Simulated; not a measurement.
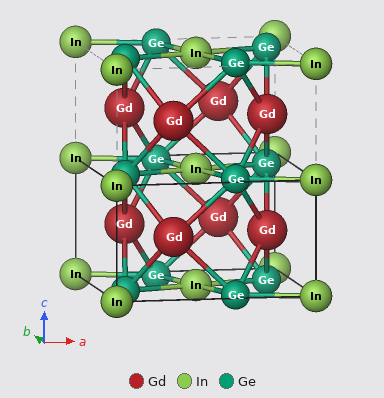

Shown here is a ball-and-stick view of the crystal, taken slightly off an axis. The conventional unit cell (solid box) is repeated to 1×1×2 cells.

What structure is drawn here?

The stoichiometry is Gd₂InGe₂. Space group P4/mbm (No. 127), lattice primitive tetragonal. Cell content 4 Gd, 2 In, 4 Ge; Z = 2. Gd bonds to six Ge. Each In atom has four Ge in a square planar arrangement around it. Ge is coordinated by six Gd, two In and one Ge. The bonds build a three-dimensional framework.

Provenance: a measured structure from the Crystallography Open Database, scaled to 101.9 % of the listed volume; not relaxed. The program was used for an electronic-structure calculation on it.

The run behind this (10 atoms in its input) took 4.1 min of wall time on 2 threads (processor not recorded). The program was a development build.
